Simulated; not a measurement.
**Sn9O16 (charge +3): geometry relaxation (part 3 of 3)**

Continued. System: Sn9O16 (defect cell, 25 atoms in the cell, total charge +3). Method: DFT PBE, scalar-relativistic, plane waves, PAW, spin-polarised; cutoff 420 eV, 3×3×3 k-mesh, Gaussian smearing of 0.01 eV, collinear spins. The structure derives from a Materials Project entry. It belongs to a series of runs on one base structure; here: Sn interstitial, charge +3, atoms relaxed at the host's cell.

## Output, continued
```
  k-point 13 ↓: bands = ["-11.2017", "-11.0017", "-10.8915", "-10.7859", "-10.7235", "-10.6733", "-10.5930", "-10.5652", "-10.5138", "-10.4756", "-10.3164", "-10.2521", "-10.2355", "-10.1700", "-10.1227", "-10.0678", "-10.0297", "-9.9994", "-9.9737", "-9.9616", "-9.9527", "-9.9244", "-9.9101", "-9.8961", "-9.8941", "-9.8731", "-9.8499", "-9.8280", "-9.7905", "-9.7838", "-9.7759", "-9.7376", "-9.7310", "-9.7242", "-9.7207", "-9.7052", "-9.6932", "-9.6871", "-9.6731", "-9.6653", "-9.6496", "-9.6469", "-9.6372", "-9.6333", "-9.6199", "-8.4870", "-8.1369", "-7.9783", "-7.7748", "-7.5472", "-7.4698", "-7.3941", "-6.9165", "-6.4332", "-6.3953", "-6.1284", "-6.0290", "-5.8119", "-5.7790", "-5.5607", "-5.5458", "2.4918", "2.7007", "2.7695", "2.9746", "3.3389", "3.7479", "3.8683", "4.0787", "4.4047", "4.8300", "4.9063", "5.0258", "5.1980", "5.4371", "5.6155", "5.7842", "5.9804", "6.0385", "6.2535", "6.4711", "6.6236", "6.8442", "7.1319", "7.2574", "7.3574", "7.5746", "7.6282", "7.7388", "7.8649", "7.9431", "8.0223", "8.1650", "8.2516", "8.3285", "8.4356", "8.5126", "8.5655", "8.6142", "8.6511", "8.7184", "8.7850", "8.8858", "8.9469", "9.0050", "9.1160", "9.2535", "9.2830", "9.4628", "12.9837", "13.6440", "13.9883", "14.3858", "14.4468", "14.8232", "14.9532", "15.3065", "15.6899", "16.5125", "16.9351", "17.2012", "17.3367", "17.4631", "17.6169", "18.2160", "18.4518", "18.7022", "18.9413", "19.1431", "19.4590", "19.7530", "19.8586", "20.0371", "20.1480", "20.4431"]
--- Relaxed structure (5 steps of the walk, 5 accepted, 0 SCFs on fresh bases) ---
  F+E_penalty+E_count = -63327.72976334 eV   max|allowed force component| = 9.521e-3 eV/Å
  atoms:
    - { symbol: Sn, position: [0.17347285762708753, 0.6009687426737131, 0.25118431988770373] }
    - { symbol: Sn, position: [0.37487040619280015, 0.8854787845400462, 0.7511773959704778] }
    - { symbol: Sn, position: [0.5760835383452023, 0.17002422129426992, 0.25118208035709966] }
    - { symbol: Sn, position: [0.8748922494606012, 0.38553378237210567, 0.7511842782394482] }
    - { symbol: Sn, position: [0.0008428712943738233, 0.01702164774548328, -0.012691049263570472] }
    - { symbol: Sn, position: [0.26473370280415426, 0.28084522702506065, 0.5150570565463791] }
    - { symbol: Sn, position: [0.48500146089906043, 0.4901399743950035, -0.01264921571109175] }
    - { symbol: Sn, position: [0.7488207138400587, 0.7540137100277299, 0.5150111716191996] }
    - { symbol: O, position: [0.1250004734776507, 0.31403206783699517, 0.25119376900909063] }
    - { symbol: O, position: [0.3517275643717617, 0.5872289611646487, 0.7585054282826941] }
    - { symbol: O, position: [0.5848850106172659, 0.8357362538255803, 0.2511787986623009] }
    - { symbol: O, position: [0.844442576675901, 0.07994690948736871, 0.7438492404248862] }
    - { symbol: O, position: [0.1647947679016482, 0.9352692626559074, 0.2511780590856737] }
    - { symbol: O, position: [0.39795949760510374, 0.18375939766485938, 0.7438905490009071] }
    - { symbol: O, position: [0.6249025457684262, 0.4569256329674878, 0.2511877996872801] }
    - { symbol: O, position: [0.9052641907157066, 0.6911030521127542, 0.7584765276346916] }
    - { symbol: O, position: [0.18798904489260562, 0.46942442876143553, -0.014363809840932417] }
    - { symbol: O, position: [0.45353452358522084, 0.7349804764360514, 0.5167371113342225] }
    - { symbol: O, position: [0.7077017079245194, -0.005305479177773999, 0.026585375731415214] }
    - { symbol: O, position: [0.9322974437422599, 0.21925782206698394, 0.47575622464912987] }
    - { symbol: O, position: [0.817411473855436, 0.5517687944118869, 0.026593849104809927] }
    - { symbol: O, position: [0.04198011528885992, 0.7763632132295789, 0.47574545307356186] }
    - { symbol: O, position: [0.29612981467176774, 0.036023135914868526, -0.014441266026576196] }
    - { symbol: O, position: [0.5617625649270089, 0.3016498002262221, 0.5168116377403225] }
    - { symbol: Sn, position: [0.8748250877155189, -0.11445870915826703, 0.2511615591008765] }
--- Löwdin populations: 25 sites ---
  site symbol       q [e]    m [muB]
     0     Sn     12.2536    -0.0000
     1     Sn     12.2129    -0.0000
     2     Sn     12.2537    -0.0000
     3     Sn     12.2129    -0.0000
     4     Sn     12.2433    -0.0000
     5     Sn     12.2433    -0.0000
     6     Sn     12.2433     0.0000
     7     Sn     12.2433     0.0000
     8      O      6.7475     0.0000
     9      O      6.7395    -0.0000
    10      O      6.7032    -0.0000
    11      O      6.7395    -0.0000
    12      O      6.7032    -0.0000
    13      O      6.7395    -0.0000
    14      O      6.7475    -0.0000
    15      O      6.7395    -0.0000
    16      O      6.7375    -0.0000
    17      O      6.7375    -0.0000
    18      O      6.7319    -0.0000
    19      O      6.7319    -0.0000
    20      O      6.7319    -0.0000
    21      O      6.7319    -0.0000
    22      O      6.7375     0.0000
    23      O      6.7375     0.0000
    24     Sn     12.3386     0.0000
  spilling = 0.004648 (of n_electrons = 219.000000)
```

## File populations.tsv
```
# site	symbol	l	j	q_up	q_dn
# orbitals = lowdin
# n_electrons = 219.000000
# spilling = 0.004648
0	Sn	0_5S	-	0.458375	0.458375
0	Sn	1_5P	-	0.673534	0.673534
0	Sn	2_4D	-	4.994871	4.994871
1	Sn	0_5S	-	0.457594	0.457594
1	Sn	1_5P	-	0.652929	0.652929
1	Sn	2_4D	-	4.995933	4.995933
2	Sn	0_5S	-	0.458472	0.458472
2	Sn	1_5P	-	0.673507	0.673507
2	Sn	2_4D	-	4.994867	4.994867
3	Sn	0_5S	-	0.457596	0.457596
3	Sn	1_5P	-	0.652929	0.652929
3	Sn	2_4D	-	4.995933	4.995933
4	Sn	0_5S	-	0.452848	0.452848
4	Sn	1_5P	-	0.672851	0.672851
4	Sn	2_4D	-	4.995967	4.995967
5	Sn	0_5S	-	0.452840	0.452840
5	Sn	1_5P	-	0.672850	0.672850
5	Sn	2_4D	-	4.995968	4.995968
6	Sn	0_5S	-	0.452842	0.452842
6	Sn	1_5P	-	0.672848	0.672848
6	Sn	2_4D	-	4.995968	4.995968
7	Sn	0_5S	-	0.452834	0.452834
7	Sn	1_5P	-	0.672845	0.672845
7	Sn	2_4D	-	4.995968	4.995968
8	O	0_2S	-	0.857024	0.857024
8	O	1_2P	-	2.516738	2.516738
9	O	0_2S	-	0.862766	0.862766
9	O	1_2P	-	2.506988	2.506988
10	O	0_2S	-	0.889049	0.889049
10	O	1_2P	-	2.462545	2.462545
11	O	0_2S	-	0.862760	0.862760
11	O	1_2P	-	2.506995	2.506995
12	O	0_2S	-	0.889059	0.889059
12	O	1_2P	-	2.462549	2.462549
13	O	0_2S	-	0.862753	0.862753
13	O	1_2P	-	2.506998	2.506998
14	O	0_2S	-	0.857042	0.857042
14	O	1_2P	-	2.516703	2.516703
15	O	0_2S	-	0.862755	0.862755
15	O	1_2P	-	2.506996	2.506996
16	O	0_2S	-	0.855723	0.855723
16	O	1_2P	-	2.513042	2.513042
17	O	0_2S	-	0.855718	0.855718
17	O	1_2P	-	2.513054	2.513054
18	O	0_2S	-	0.880850	0.880850
18	O	1_2P	-	2.485101	2.485101
19	O	0_2S	-	0.880851	0.880851
19	O	1_2P	-	2.485107	2.485107
20	O	0_2S	-	0.880851	0.880851
20	O	1_2P	-	2.485100	2.485100
21	O	0_2S	-	0.880851	0.880851
21	O	1_2P	-	2.485108	2.485108
22	O	0_2S	-	0.855727	0.855727
22	O	1_2P	-	2.513015	2.513015
23	O	0_2S	-	0.855722	0.855722
23	O	1_2P	-	2.513025	2.513025
24	Sn	0_5S	-	0.444799	0.444799
24	Sn	1_5P	-	0.728669	0.728669
24	Sn	2_4D	-	4.995847	4.995847
```

## Trajectory as extended XYZ (Å, eV, eV/Å), 4 of the 5 frames kept, from step=1 to step=5
```
25
Lattice="-4.8272 -4.8272 0.0000 4.8272 -4.8272 0.0000 0.0000 4.8272 6.4763" Properties=species:S:1:pos:R:3:forces:R:3 step=1 energy=-63326.96074
Sn    2.2078   -2.4870    1.6255   -0.0214   0.0756  -0.0459
Sn    2.4215   -2.4734    4.8396   -0.1770  -0.1000  -0.1991
Sn   -1.7446   -2.1260    1.6393    0.5430   0.1609  -0.3755
Sn   -2.4041   -2.4728    4.8883   -0.1231  -0.1336   0.3800
Sn    0.1122   -0.1621   -0.1626    0.1449   0.1430   0.0621
Sn    0.1126   -0.1611    3.4136    0.1491   0.0253   0.0276
Sn   -0.0834   -4.7073   -0.0220   -0.0058  -0.0932  -0.4939
Sn   -0.0833   -4.7078    3.2731   -0.0088   0.0115   0.5218
O     0.8212   -0.9956    1.6254   -0.2460  -0.0642   0.0020
O     1.1407   -0.8545    5.0259   -0.0606   0.0026  -0.0578
O     1.0255   -5.4285    1.6252    0.8017  -1.1291   0.0402
O    -3.6857   -0.8545    4.7019   -0.0363  -0.0560  -0.0064
O     3.8249   -4.0538    1.6359   -0.1948  -0.2625  -0.0220
O    -1.1198    0.7232    4.8333    0.0809   0.0319  -0.0536
O    -1.0861   -4.0100    1.6256   -0.0182   0.2329  -0.0016
O    -1.1191   -4.1039    4.8945    0.0626   0.0180   0.0149
O     1.3410   -3.2172   -0.0361   -0.0733  -0.0727   0.0029
O     1.3410   -3.2179    3.2869   -0.0699  -0.0535  -0.0121
O    -3.5059   -3.3543    0.0013    0.3371   0.5883   0.4558
O    -3.4697   -3.3838    3.2362    0.3094   0.7566  -0.3189
O    -1.2544   -6.5258    0.1799    0.1538   0.0459   0.0703
O     3.5729   -1.6990    3.0709    0.2238   0.0558  -0.0314
O    -1.1143   -1.7429   -0.2619   -0.5081  -0.2052   0.9257
O    -1.1131   -1.7426    3.5132   -0.4332  -0.1652  -0.6694
Sn   -4.5063   -2.5165    1.6441   -0.8297   0.1868  -0.2153
25
Lattice="-4.8272 -4.8272 0.0000 4.8272 -4.8272 0.0000 0.0000 4.8272 6.4763" Properties=species:S:1:pos:R:3:forces:R:3 step=2 energy=-63327.29671
Sn    2.1908   -2.4800    1.6263   -0.5911   0.0008   0.0562
Sn    2.4229   -2.4759    4.8429    0.0469  -0.0760  -0.1084
Sn   -1.7193   -2.1318    1.6247   -0.1936   0.0388   0.0106
Sn   -2.4023   -2.4773    4.8951    0.0122  -0.0697  -0.0620
Sn    0.1233   -0.1321   -0.1476    0.0305  -0.2683  -0.3148
Sn    0.1188   -0.1317    3.4003    0.0300  -0.2324   0.2825
Sn   -0.0528   -4.7397   -0.0294    0.0976   0.0922  -0.2428
Sn   -0.0521   -4.7326    3.2820    0.0932   0.0158   0.2253
O     0.7830   -1.0096    1.6270   -0.0235  -0.0090  -0.0117
O     1.1488   -0.8554    4.9954   -0.0854   0.0397  -0.0263
O     1.0753   -5.5352    1.6273    0.6347  -0.7037  -0.0211
O    -3.6790   -0.8607    4.7293   -0.1032   0.0917   0.0843
O     3.7485   -4.1031    1.6313    0.1205   0.0350  -0.0390
O    -1.0922    0.7384    4.8404    0.0047   0.0962  -0.0335
O    -1.0292   -4.0036    1.6242    0.0542   0.0009   0.0153
O    -1.0920   -4.0905    4.8899    0.0085   0.1146   0.0607
O     1.3445   -3.2336   -0.0346   -0.0558  -0.0560   0.0218
O     1.3459   -3.2273    3.2906   -0.0769  -0.0785  -0.0136
O    -3.4772   -3.3130    0.0511    0.2024   0.2915   0.4252
O    -3.4738   -3.3127    3.1996    0.1958   0.2373  -0.3918
O    -1.2728   -6.5161    0.1781    0.2074  -0.0507   0.1186
O     3.5642   -1.6922    3.0752    0.1450  -0.0212  -0.1351
O    -1.1420   -1.7064   -0.2366   -0.3890  -0.0753   0.4314
O    -1.1477   -1.7082    3.4855   -0.3493  -0.0511  -0.3643
Sn   -4.6019   -2.5447    1.6291   -0.0156   0.6373   0.0324
25
Lattice="-4.8272 -4.8272 0.0000 4.8272 -4.8272 0.0000 0.0000 4.8272 6.4763" Properties=species:S:1:pos:R:3:forces:R:3 step=4 energy=-63327.72833
Sn    2.0638   -2.5306    1.6268    0.0371  -0.0128   0.0024
Sn    2.4626   -2.4601    4.8649    0.0003   0.0063  -0.0013
Sn   -1.9504   -2.3759    1.6271   -0.0576   0.0034  -0.0020
Sn   -2.3642   -2.4593    4.8653    0.0066   0.0079  -0.0027
Sn    0.0835   -0.1468   -0.0840    0.0006   0.0035  -0.0030
Sn    0.0843   -0.1463    3.3372   -0.0016  -0.0055   0.0038
Sn    0.0190   -4.7676   -0.0808    0.0014  -0.0077  -0.0050
Sn    0.0181   -4.7677    3.3341    0.0037  -0.0028   0.0045
O     0.9062   -0.9178    1.6266   -0.0271   0.0517  -0.0002
O     1.1393   -0.8690    4.9157   -0.0100  -0.0083   0.0083
O     1.2104   -5.6428    1.6270   -0.0120  -0.0032  -0.0010
O    -3.6886   -0.8692    4.8137   -0.0093  -0.0089  -0.0060
O     3.7209   -4.0979    1.6267    0.0130  -0.0031   0.0003
O    -1.0356    0.7816    4.8164    0.0099   0.0086  -0.0098
O    -0.8196   -4.0074    1.6266    0.0480  -0.0434  -0.0006
O    -1.0370   -4.0462    4.9129    0.0130   0.0080   0.0133
O     1.3535   -3.2421   -0.0934    0.0080   0.0002   0.0062
O     1.3530   -3.2425    3.3469    0.0112   0.0023  -0.0055
O    -3.4350   -3.2654    0.1743   -0.0303   0.0241   0.0008
O    -3.4337   -3.2653    3.0790   -0.0360   0.0252  -0.0003
O    -1.2860   -6.4807    0.1752    0.0298  -0.0215  -0.0028
O     3.5404   -1.6539    3.0779    0.0332  -0.0196   0.0050
O    -1.2514   -1.6714   -0.0992   -0.0133  -0.0060   0.0149
O    -1.2508   -1.6710    3.3529   -0.0139  -0.0056  -0.0132
Sn   -4.7710   -2.4597    1.6271   -0.0046   0.0078  -0.0059
25
Lattice="-4.8272 -4.8272 0.0000 4.8272 -4.8272 0.0000 0.0000 4.8272 6.4763" Properties=species:S:1:pos:R:3:forces:R:3 step=5 energy=-63327.72976
Sn    2.0636   -2.5259    1.6267   -0.0007   0.0064   0.0002
Sn    2.4648   -2.4579    4.8649    0.0010  -0.0002  -0.0002
Sn   -1.9601   -2.3891    1.6267    0.0010  -0.0095   0.0003
Sn   -2.3622   -2.4582    4.8649   -0.0008  -0.0004   0.0003
Sn    0.0781   -0.1475   -0.0822    0.0034   0.0033  -0.0044
Sn    0.0778   -0.1473    3.3357    0.0044   0.0045   0.0037
Sn    0.0248   -4.7683   -0.0819   -0.0047  -0.0028  -0.0047
Sn    0.0251   -4.7684    3.3354   -0.0055  -0.0035   0.0042
O     0.9125   -0.9067    1.6268    0.0063  -0.0038   0.0001
O     1.1368   -0.8711    4.9123    0.0017  -0.0030  -0.0039
O     1.2109   -5.6451    1.6267   -0.0017  -0.0004  -0.0003
O    -3.6904   -0.8715    4.8174    0.0019  -0.0019   0.0042
O     3.7192   -4.0977    1.6267    0.0018  -0.0002  -0.0002
O    -1.0340    0.7828    4.8177   -0.0017   0.0019   0.0035
O    -0.8109   -4.0097    1.6268   -0.0045   0.0043   0.0004
O    -1.0338   -4.0447    4.9121   -0.0022   0.0031  -0.0037
O     1.3585   -3.2428   -0.0930   -0.0022   0.0009   0.0050
O     1.3586   -3.2428    3.3465   -0.0026   0.0010  -0.0052
O    -3.4418   -3.2623    0.1722    0.0014   0.0016   0.0042
O    -3.4420   -3.2622    3.0811    0.0025   0.0011  -0.0038
O    -1.2823   -6.4809    0.1722   -0.0014  -0.0013   0.0042
O     3.5450   -1.6538    3.0811   -0.0024  -0.0009  -0.0038
O    -1.2556   -1.6731   -0.0935    0.0029   0.0004   0.0064
O    -1.2556   -1.6731    3.3470    0.0029   0.0001  -0.0065
Sn   -4.7755   -2.4580    1.6266   -0.0009  -0.0006   0.0001
```

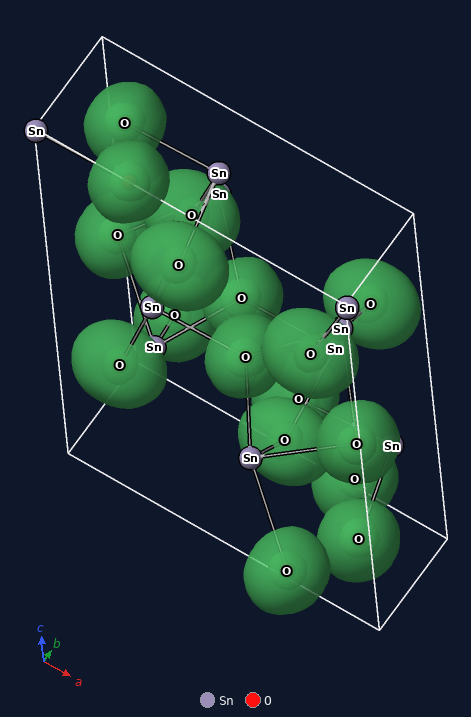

Fig. 1: Isosurface of the ELF at 0.7 (green), seen slightly off an axis. Core shells and regions of very low density are left out. Sticks mark near contacts. The outline is the calculation cell. Along the contacts the grid gives the following. Sn–O (1.99 Å): the ELF is about 0.25 at the midpoint; no shared pair; the contact is polar. Sn–Sn (2.82 Å): the ELF is about 0.15 at the midpoint (no localised pair between them). The fields are those of the smooth PAW valence density.

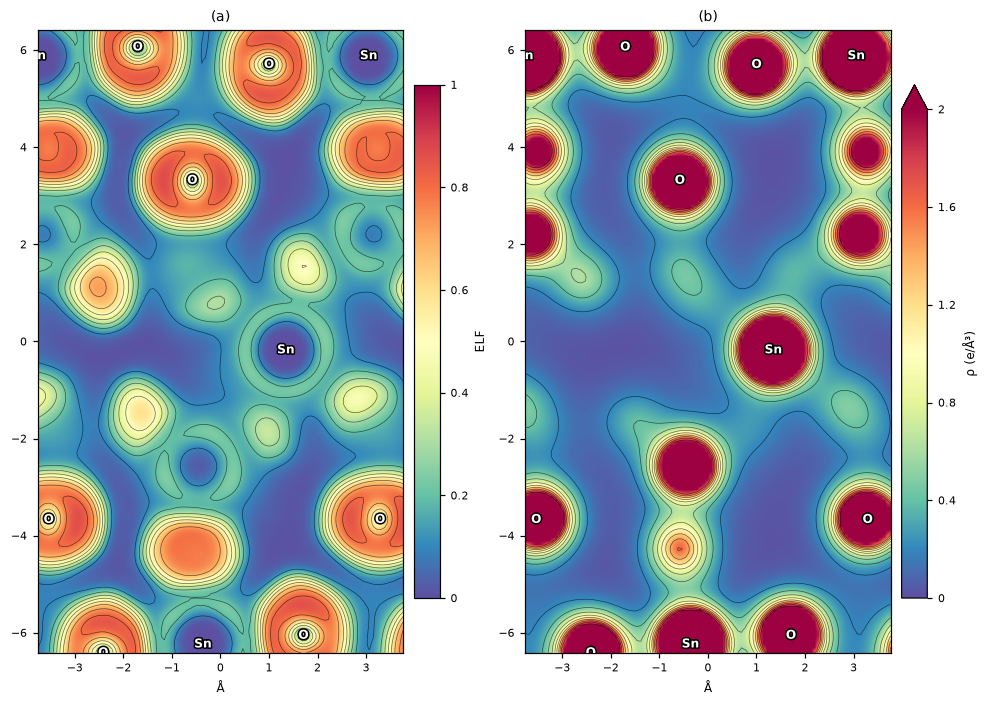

Fig. 2: (a) ELF; (b) valence electron density on the (101) plane of the calculation cell. The section cuts through Sn and O sites. Sn–O (2.07 Å): ρ at the midpoint is about 0.64 e/Å³; the ELF is about 0.25 at the midpoint; a polar contact without a shared pair, in a metal. Away from the nuclei the density in this plane falls to 0.02 e/Å³ at its lowest.

## Results in brief

```csv
quantity,value
outcome,converged
electrons treated,219
free energy,−63327.7298 eV
Fermi energy,12.391 eV
gap on the k-point mesh,none (metallic)
net moment of the cell,0.00 μB
integrated absolute moment,0.00 μB
final volume,301.82 Å³
largest force (length of the vector) at the end,0.010 eV/Å
wall time,9.1 min (CPU time 34 min)
peak memory,1.6 GiB
```

The program warns: starting moments were lost or changed. The cell is charged and computed with a neutralising background, so its energy and pressure depend on the cell and aren't those of a real crystal.
